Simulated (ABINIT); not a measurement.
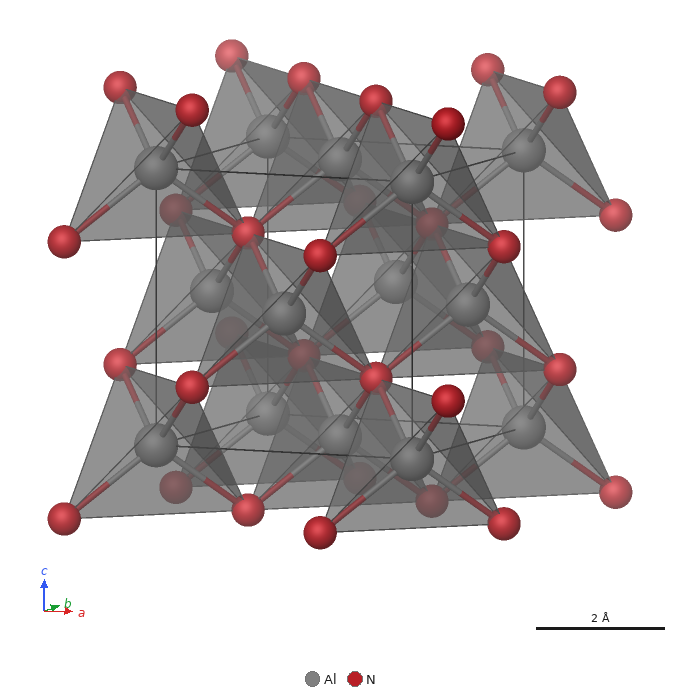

Fig. 1: The structure as given in the input (polyhedral view of the cell 4 times as large as that of the calculation, set on its symmetry axes, seen slightly off an axis; polyhedra are completed across the faces of the cell).

**Run report: AlN, dielectric calculation (part 1 of 2)**

- system: AlN (F-43m, 2 atoms in the cell)
- method: Kohn-Sham DFT of a periodic cell, PBE, PseudoDojo NC SR PBE v0.4.1 standard, no spin polarisation (ABINIT 10.8.3)

The structure derives from a Materials Project entry.

## Log
```
.Version 10.8.3 of ABINIT
 DATASET    1 : space group F-4 3 m (#216); Bravais cF (face-center cubic)
================================================================================
 Values of the parameters that define the memory need for DATASET  1.
     intxc =       0    ionmov =       0      iscf =       7    lmnmax =       6
     lnmax =       6     mgfft =      32  mpssoang =       3    mqgrid =    3001
     natom =       2  nloc_mem =       1    nspden =       1   nspinor =       1
    nsppol =       1      nsym =      24    n1xccc =    2501    ntypat =       2
    occopt =       1   xclevel =       2
       mpw =        1405          nfft =       32768          nkpt =          10
================================================================================
================================================================================

 DATASET    2 : space group F-4 3 m (#216); Bravais cF (face-center cubic)
================================================================================
 Values of the parameters that define the memory need for DATASET  2 (RF).
     intxc =       0      iscf =      -3    lmnmax =       6     lnmax =       6
     mgfft =      32  mpssoang =       3    mqgrid =    3001     natom =       2
  nloc_mem =       1    nspden =       1   nspinor =       1    nsppol =       1
      nsym =      24    n1xccc =    2501    ntypat =       2    occopt =       1
   xclevel =       2
      nfft =       32768          nkpt =         128
================================================================================
================================================================================

 DATASET    3 : space group F-4 3 m (#216); Bravais cF (face-center cubic)
================================================================================
 Values of the parameters that define the memory need for DATASET  3 (RF).
     intxc =       0      iscf =       7    lmnmax =       6     lnmax =       6
     mgfft =      32  mpssoang =       3    mqgrid =    3001     natom =       2
  nloc_mem =       1    nspden =       1   nspinor =       1    nsppol =       1
      nsym =      24    n1xccc =    2501    ntypat =       2    occopt =       1
   xclevel =       2
      nfft =       32768          nkpt =         128
================================================================================
================================================================================

--------------------------------------------------------------------------------
------------- Echo of variables that govern the present computation ------------
--------------------------------------------------------------------------------
 -outvars: echo values of preprocessed input variables --------
            acell      5.8366710593E+00  5.8366710593E+00  5.8366710593E+00 Bohr
              amu      2.69815390E+01  1.40067400E+01
           diemac      6.00000000E+00
             ecut      3.50000000E+01 Hartree
           getddk1          0
           getddk2          0
           getddk3          2
           getwfk1          0
           getwfk2          1
           getwfk3          1
             iscf1          7
             iscf2         -3
             iscf3          7
              ixc          11
           jdtset        1    2    3
                       outvar_i_n : Printing only first  50 k-points.
           kptopt1          1
           kptopt2          2
           kptopt3          2
         kptrlatt        4   -4    4     -4    4    4     -4   -4    4
          kptrlen      3.30171975E+01
            natom           2
            nband1          4
            nband2          4
            nband3          4
           ndtset           3
            ngfft          32      32      32
             nkpt1         10
             nkpt2        128
             nkpt3        128
             nqpt1          0
             nqpt2          1
             nqpt3          1
            nstep          80
             nsym          24
           ntypat           2
        optdriver1          0
        optdriver2          1
        optdriver3          1
           prtden           0
        prtebands           0
           prteig           0
            prtwf1          1
            prtwf2          1
            prtwf3          0
           rfelfd1          0
           rfelfd2          2
           rfelfd3          3
            rprim      0.0000000000E+00  7.0710678120E-01  7.0710678120E-01
                       7.0710678120E-01  0.0000000000E+00  7.0710678120E-01
                       7.0710678120E-01  7.0710678120E-01  0.0000000000E+00
           shiftk      5.00000000E-01  5.00000000E-01  5.00000000E-01
          spgroup         216
           tolvrs1     1.00000000E-15
           tolvrs2     0.00000000E+00
           tolvrs3     1.00000000E-08
           tolwfr1     0.00000000E+00
           tolwfr2     1.00000000E-18
           tolwfr3     0.00000000E+00
            typat      1  2
                       outvars : Printing only first  50 k-points.
           xangst      0.0000000000E+00  0.0000000000E+00  0.0000000000E+00
                       1.0919967791E+00  1.0919967791E+00  1.0919967791E+00
            xcart      0.0000000000E+00  0.0000000000E+00  0.0000000000E+00
                       2.0635748428E+00  2.0635748428E+00  2.0635748428E+00
             xred      0.0000000000E+00  0.0000000000E+00  0.0000000000E+00
                       2.5000000000E-01  2.5000000000E-01  2.5000000000E-01
            znucl       13.00000    7.00000

================================================================================

 chkinp: Checking input parameters for consistency, jdtset=   1.

 chkinp: Checking input parameters for consistency, jdtset=   2.

 chkinp: Checking input parameters for consistency, jdtset=   3.

================================================================================
== DATASET  1 ==================================================================

--- !DatasetInfo
iteration_state: {dtset: 1, }
dimensions: {natom: 2, nkpt: 10, mband: 4, nsppol: 1, nspinor: 1, nspden: 1, mpw: 1405, }
cutoff_energies: {ecut:  35.0, pawecutdg:  -1.0, }
electrons: {nelect:   8.00000000E+00, charge:   0.00000000E+00, occopt:   1.00000000E+00, tsmear:   1.00000000E-02, }
meta: {optdriver: 0, ionmov: 0, optcell: 0, iscf: 7, paral_kgb: 0, }
...

 Exchange-correlation functional for the present dataset will be:
  GGA: Perdew-Burke-Ernzerhof functional - ixc=11
  J.P.Perdew, K.Burke, M.Ernzerhof, PRL 77, 3865 (1996)

 Real(R)+Recip(G) space primitive vectors, cartesian coordinates (Bohr,Bohr^-1):
 R(1)=  0.0000000  4.1271497  4.1271497  G(1)= -0.1211490  0.1211490  0.1211490
 R(2)=  4.1271497  0.0000000  4.1271497  G(2)=  0.1211490 -0.1211490  0.1211490
 R(3)=  4.1271497  4.1271497  0.0000000  G(3)=  0.1211490  0.1211490 -0.1211490
 Unit cell volume ucvol=  1.4059849E+02 bohr^3
 Angles (23,13,12)=  6.00000000E+01  6.00000000E+01  6.00000000E+01 degrees

 getcut: wavevector=  0.0000  0.0000  0.0000  ngfft=  32  32  32
         ecut(hartree)=     35.000   => boxcut(ratio)=   2.05866

--- Pseudopotential description ------------------------------------------------
- pspini: atom type   1  psp file is ./Al.upf
  13.00000   3.00000  171031                  znucl, zion, pspdat
12 -101130 2 -1 1876                          pspcod,pspxc,lmax,lloc,mmax
     nproj     2     2     2

- pspini: atom type   2  psp file is ./N.upf
   7.00000   5.00000  171031                  znucl, zion, pspdat
12 -101130 1 -1 1058                          pspcod,pspxc,lmax,lloc,mmax
     nproj     2     2     0

   7.43294732E+01                                ecore*ucvol(ha*bohr**3)
--------------------------------------------------------------------------------

================================================================================

--- !BeginCycle
iteration_state: {dtset: 1, }
solver: {iscf: 7, nstep: 80, nline: 4, wfoptalg: 0, }
tolerances: {tolvrs: 1.00E-15, }
...

     iter   Etot(hartree)      deltaE(h)  residm     vres2
 ETOT  1  -12.635816768448    -1.264E+01 1.758E-01 4.415E+02
 ETOT  2  -12.680688158371    -4.487E-02 4.802E-04 3.762E+02
 ETOT  3  -12.791969907075    -1.113E-01 2.253E-03 1.332E+00
 ETOT  4  -12.792293979697    -3.241E-04 4.990E-06 5.161E-03
 ETOT  5  -12.792295198125    -1.218E-06 1.105E-07 2.264E-04
 ETOT  6  -12.792295222402    -2.428E-08 1.470E-09 2.083E-06
 ETOT  7  -12.792295222807    -4.045E-10 4.151E-11 1.219E-08
 ETOT  8  -12.792295222812    -5.103E-12 9.432E-13 4.873E-10
 ETOT  9  -12.792295222813    -4.903E-13 2.475E-14 2.367E-11
 ETOT 10  -12.792295222812     1.741E-13 5.256E-16 2.776E-13
 ETOT 11  -12.792295222812     3.624E-13 1.893E-17 5.740E-15
 ETOT 12  -12.792295222812    -3.464E-13 4.993E-19 4.592E-16

 At SCF step   12       vres2   =  4.59E-16 < tolvrs=  1.00E-15 =>converged.

 Cartesian components of stress tensor (hartree/bohr^3)
  sigma(1 1)= -1.30834470E-04  sigma(3 2)=  0.00000000E+00
  sigma(2 2)= -1.30834470E-04  sigma(3 1)=  0.00000000E+00
  sigma(3 3)= -1.30834470E-04  sigma(2 1)=  0.00000000E+00

--- !ResultsGS
iteration_state: {dtset: 1, }
comment   : Summary of ground state results
lattice_vectors:
- [  0.0000000,   4.1271497,   4.1271497, ]
- [  4.1271497,   0.0000000,   4.1271497, ]
- [  4.1271497,   4.1271497,   0.0000000, ]
lattice_lengths: [   5.83667,    5.83667,    5.83667, ]
lattice_angles: [ 60.000,  60.000,  60.000, ] # degrees, (23, 13, 12)
lattice_volume:   1.4059849E+02
convergence: {deltae: -3.464E-13, res2:  4.592E-16, residm:  4.993E-19, diffor: null, }
etotal    :  -1.27922952E+01
entropy   :   0.00000000E+00
fermie    :   1.86678482E-01
cartesian_stress_tensor: # hartree/bohr^3
- [ -1.30834470E-04,   0.00000000E+00,   0.00000000E+00, ]
- [  0.00000000E+00,  -1.30834470E-04,   0.00000000E+00, ]
- [  0.00000000E+00,   0.00000000E+00,  -1.30834470E-04, ]
pressure_GPa:   3.8493E+00
xred      :
- [  0.0000E+00,   0.0000E+00,   0.0000E+00, Al]
- [  2.5000E-01,   2.5000E-01,   2.5000E-01,  N]
cartesian_forces: # hartree/bohr
- [  1.01941012E-30,   1.01941012E-30,  -3.05823036E-30, ]
- [ -1.01941012E-30,  -1.01941012E-30,   3.05823036E-30, ]
force_length_stats: {min:   3.38100088E-30, max:   3.38100088E-30, mean:   3.38100088E-30, }
...

 Integrated electronic density in atomic spheres:
 ------------------------------------------------
 Atom  Sphere_radius  Integrated_density
    1        2.00000          1.10830225
    2        2.00000          5.38566129
================================================================================

 ----iterations are completed or convergence reached----

 Mean square residual over all n,k,spin=   41.543E-21; max=  49.934E-20
 reduced coordinates (array xred) for    2 atoms
       0.000000000000      0.000000000000      0.000000000000
       0.250000000000      0.250000000000      0.250000000000
 rms dE/dt=  1.1900E-29; max dE/dt=  1.6829E-29; dE/dt below (all hartree)
    1       0.000000000000      0.000000000000      0.000000000000
    2      -0.000000000000     -0.000000000000      0.000000000000

 cartesian coordinates (angstrom) at end:
    1      0.00000000000000     0.00000000000000     0.00000000000000
    2      1.09199677907883     1.09199677907883     1.09199677907883

 cartesian forces (hartree/bohr) at end:
    1      0.00000000000000     0.00000000000000    -0.00000000000000
    2     -0.00000000000000    -0.00000000000000     0.00000000000000
 frms,max,avg= 1.9520218E-30 3.0582304E-30   0.000E+00  0.000E+00  0.000E+00 h/b

 cartesian forces (eV/Angstrom) at end:
    1      0.00000000000000     0.00000000000000    -0.00000000000000
    2     -0.00000000000000    -0.00000000000000     0.00000000000000
 frms,max,avg= 1.0037700E-28 1.5726053E-28   0.000E+00  0.000E+00  0.000E+00 e/A
 length scales=  5.836671059300  5.836671059300  5.836671059300 bohr
              =  3.088633310023  3.088633310023  3.088633310023 angstroms
 Fermi (or HOMO) energy (hartree) =   0.18668   Average Vxc (hartree)=  -0.39437
 Eigenvalues (hartree) for nkpt=  10  k points:
 kpt#   1, nband=  4, wtk=  0.09375, kpt= -0.1250 -0.2500  0.0000 (reduced coord)
  -0.33130    0.09201    0.16808    0.17126
 prteigrs : prtvol=0 or 1, do not print more k-points.

--- !EnergyTerms
iteration_state     : {dtset: 1, }
comment             : Components of total free energy in Hartree
kinetic             :  8.18737429955801E+00
hartree             :  2.82083551635819E+00
xc                  : -4.24878548690590E+00
Ewald energy        : -1.08999796061264E+01
psp_core            :  5.28664803660599E-01
local_psp           : -8.51446581463047E+00
non_local_psp       : -6.65938934726424E-01
total_energy        : -1.27922952228124E+01
total_energy_eV     : -3.48096086280565E+02
band_energy         :  3.19908814052518E-02
...

 Cartesian components of stress tensor (hartree/bohr^3)
  sigma(1 1)= -1.30834470E-04  sigma(3 2)=  0.00000000E+00
  sigma(2 2)= -1.30834470E-04  sigma(3 1)=  0.00000000E+00
  sigma(3 3)= -1.30834470E-04  sigma(2 1)=  0.00000000E+00

-Cartesian components of stress tensor (GPa)         [Pressure=  3.8493E+00 GPa]
- sigma(1 1)= -3.84928300E+00  sigma(3 2)=  0.00000000E+00
- sigma(2 2)= -3.84928300E+00  sigma(3 1)=  0.00000000E+00
- sigma(3 3)= -3.84928300E+00  sigma(2 1)=  0.00000000E+00

================================================================================
== DATASET  2 ==================================================================

--- !DatasetInfo
iteration_state: {dtset: 2, }
dimensions: {natom: 2, nkpt: 128, mband: 4, nsppol: 1, nspinor: 1, nspden: 1, mpw: 1405, }
cutoff_energies: {ecut:  35.0, pawecutdg:  -1.0, }
electrons: {nelect:   8.00000000E+00, charge:   0.00000000E+00, occopt:   1.00000000E+00, tsmear:   1.00000000E-02, }
meta: {optdriver: 1, rfelfd: 2, }
...

 mkfilename : getwfk/=0, take file _WFK from output of DATASET   1.

 Exchange-correlation functional for the present dataset will be:
  GGA: Perdew-Burke-Ernzerhof functional - ixc=11
  J.P.Perdew, K.Burke, M.Ernzerhof, PRL 77, 3865 (1996)

 Real(R)+Recip(G) space primitive vectors, cartesian coordinates (Bohr,Bohr^-1):
 R(1)=  0.0000000  4.1271497  4.1271497  G(1)= -0.1211490  0.1211490  0.1211490
 R(2)=  4.1271497  0.0000000  4.1271497  G(2)=  0.1211490 -0.1211490  0.1211490
 R(3)=  4.1271497  4.1271497  0.0000000  G(3)=  0.1211490  0.1211490 -0.1211490
 Unit cell volume ucvol=  1.4059849E+02 bohr^3
 Angles (23,13,12)=  6.00000000E+01  6.00000000E+01  6.00000000E+01 degrees
 setup1 : take into account q-point for computing boxcut.

 getcut: wavevector=  0.0000  0.0000  0.0000  ngfft=  32  32  32
         ecut(hartree)=     35.000   => boxcut(ratio)=   2.05866
--------------------------------------------------------------------------------

 ==>  initialize data related to q vector <==

 The list of irreducible perturbations for this q vector is:
    1)    idir= 1    ipert=   3
    2)    idir= 2    ipert=   3
    3)    idir= 3    ipert=   3

================================================================================

--------------------------------------------------------------------------------
 Perturbation wavevector (in red.coord.)   0.000000  0.000000  0.000000
 Perturbation : derivative vs k along direction   1
 The set of symmetries contains only one element for this perturbation.
 symkpt : not enough symmetry to change the number of k points.

--------------------------------------------------------------------------------
```

Hardware: a run of the ABINIT calculation behind this (2 atoms in its input) on 4 MPI ranks of Arm Neoverse V1.
